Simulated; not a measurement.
Read the following structure.

```xyz
4
Lattice="3.3822 0.0000 0.0000 0.0000 35.9027 0.0000 0.0000 0.0000 4.5626" Properties=species:S:1:pos:R:3 pbc="T T T"
P     0.0000   16.8837    2.7017
P     0.0000   19.0191    1.8609
P     1.6911   19.0191    0.4204
P     1.6911   16.8837    4.1422
```

### Interpret the file: composition, symmetry and coordination.

The element is phosphorus. The cell holds four atoms. The coordination shell of P holds three P in a trigonal pyramidal arrangement at 2.22 to 2.29 Å. The contacts within bonding distance build P layers parallel to (010).

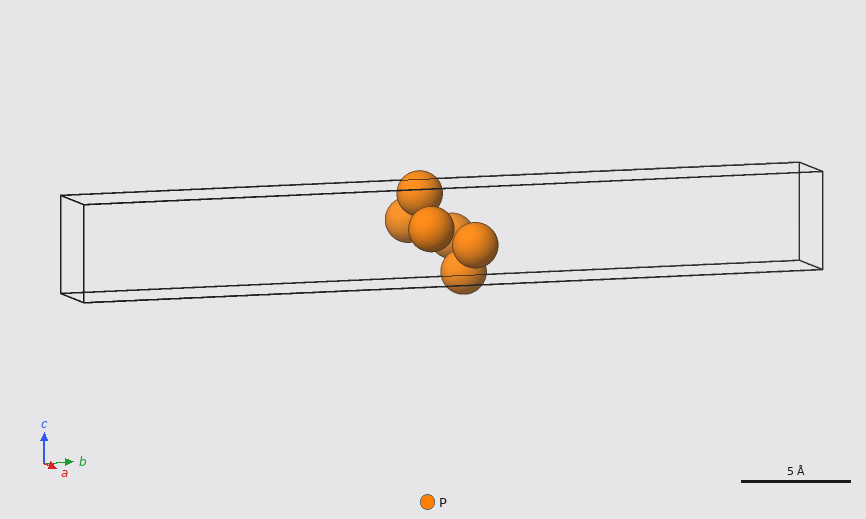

Figure: space-filling view slightly off an axis. Lines trace the edges of the simulation cell.

The cell started as a structure listed in the Materials Project. The cell was then strained or its atoms displaced on purpose. It was the input of a calculation with the program.

Run time: the PBEsol single point behind this (4 atoms in its input) needed 29 s (wall time) on one thread of AMD EPYC (Zen 3), with a peak memory of 0.6 GiB. The host was shared with other jobs. The program was a development build.
